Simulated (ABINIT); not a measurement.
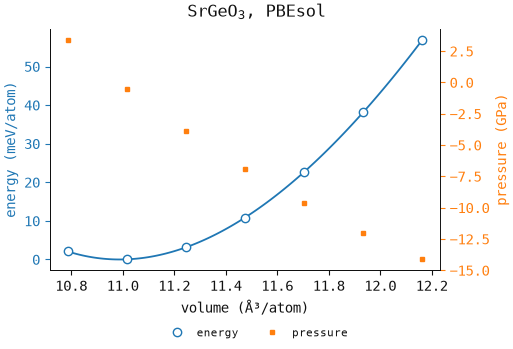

Plotted: energy and pressure against volume for SrGeO₃, space group Pm-3m (No. 221).

Starting cell:
```xyz
5
Lattice="3.8568 0.0000 0.0000 0.0000 3.8568 0.0000 0.0000 0.0000 3.8568" Properties=species:S:1:pos:R:3 pbc="T T T"
Sr    0.0000    0.0000    0.0000
Ge    1.9284    1.9284    1.9284
O     0.0000    1.9284    1.9284
O     1.9284    0.0000    1.9284
O     1.9284    1.9284    0.0000
```

Method: plane-wave DFT, no spin polarisation; energies at scaled volumes of the given cell, shape and fractions fixed, counted from the fit's minimum, third-order Birch-Murnaghan fit (ABINIT 10.8.3). Level: PBEsol.

| setting | value |
| --- | --- |
| k mesh | 7×7×7 |
| occupations | Fermi–Dirac |
| smearing width | 0.05 eV |
| potentials | PseudoDojo NC SR PBEsol v0.4.1 standard |
| wave cutoff | 1143 eV |

### Give the fitted equation-of-state parameters.

A third-order Birch–Murnaghan fit gives V0 = 10.99 Å³/atom, B0 = 175 GPa and B′ = 4.5.

### Read off the course of the pressure.

It falls from 3.38 GPa at volume 10.79 Å³/atom to −14.13 GPa at 12.16 Å³/atom, and changes sign near 10.99 Å³/atom.

Limits of the calculation: pressures at fixed basis lie under the slope of the energies.

Run time: the PBEsol equation of state behind this (5 atoms in its input) took 98 s on 4 MPI ranks of AMD EPYC 9R45 (Zen 5). The command was `mpirun --bind-to none -np 4 abinit run.abi > log 2>&1`. The host was shared with other jobs, which can slow a run.
